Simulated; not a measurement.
System: SnO₂, space group I4_1/amd (No. 141).

The given structure:
```
CELL_PARAMETERS angstrom
-1.99954 1.99954 5.10209
1.99954 -1.99954 5.10209
1.99954 1.99954 -5.10209
ATOMIC_POSITIONS crystal
Sn 0.75000 0.25000 0.50000
Sn 0.00000 0.00000 0.00000
O 0.79637 0.79637 0.00000
O 0.95363 0.45363 0.50000
O 0.20363 0.20363 0.00000
O 0.54637 0.04637 0.50000
```

Computed with an electronic-structure code: one atom of a crystal moved along a line, all else fixed, by plane-wave density functional theory with PAW datasets, free energies less that of the undisturbed cell, pressure positive in compression; scalar-relativistic. Level: r2SCAN, no spin polarisation.

wave cutoff 500 eV; k mesh 10×10×10; occupations Gaussian; smearing width 0.05 eV; k shift (0, 0, 0) (mesh steps); start relaxed; moved atom 3; direction (−0.7799, 0, 0.6259) (Cartesian unit vector).

Predict the energy change, force along the direction (sum over moved atoms) and pressure against displacement. The displacement takes the values −0.20, −0.12, 0.00, 0.16 Å.

The energy rises on both sides of the starting structure, which is therefore the lowest of these points. The energy change is 0.4537 eV/cell at displacement −0.20 Å and 0.2656 eV/cell at 0.16 Å; the lowest computed point is at displacement 0.00 Å (0.0000 eV/cell), and no other minimum shows. The force along the direction (sum over moved atoms) falls from 4.78 eV/Å at displacement −0.20 Å to −3.31 eV/Å at 0.16 Å, and changes sign near 0.00 Å. The pressure goes from 1.090 GPa at displacement −0.20 Å to 2.771 GPa at 0.16 Å, not monotonically, with a low of −0.024 GPa at −0.12 Å.

```tsv
displacement (Å)	energy change (eV/cell)	force along the direction (sum over moved atoms) (eV/Å)	pressure (GPa)
-0.20	0.4537	4.78	1.090
-0.12	0.1574	2.69	-0.024
0.00	0.0000	0.00	0.009
0.16	0.2656	-3.31	2.771
```

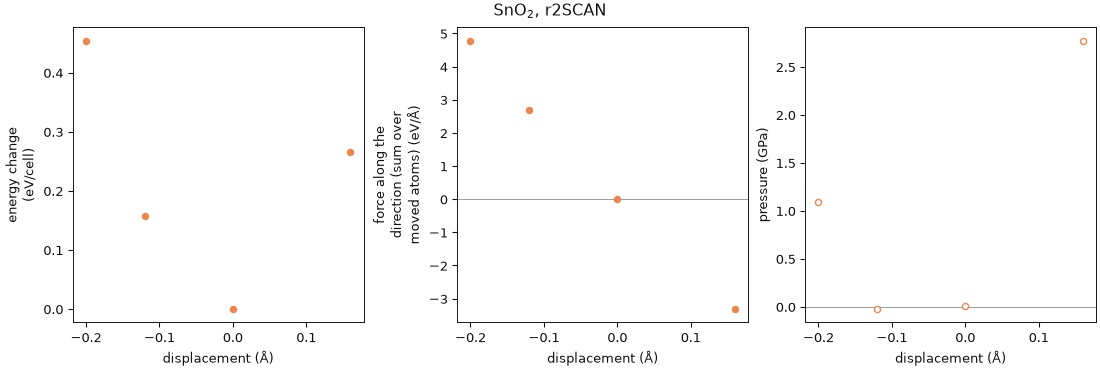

Timing: 4 of the runs behind this (r2SCAN single point; inputs of 6 atoms) needed 15 s to 2.4 min of wall time each, on 1 to 2 threads of Arm Neoverse V2 or Intel Xeon at 2.7 GHz. Launch command of the longest: `dft run input.yaml --threads 1 --pin off --max-ram 2560MiB --backend cpu --events-out ev --progress --plain --runs-dir out`. The hosts were shared with other jobs. The program was a development build.
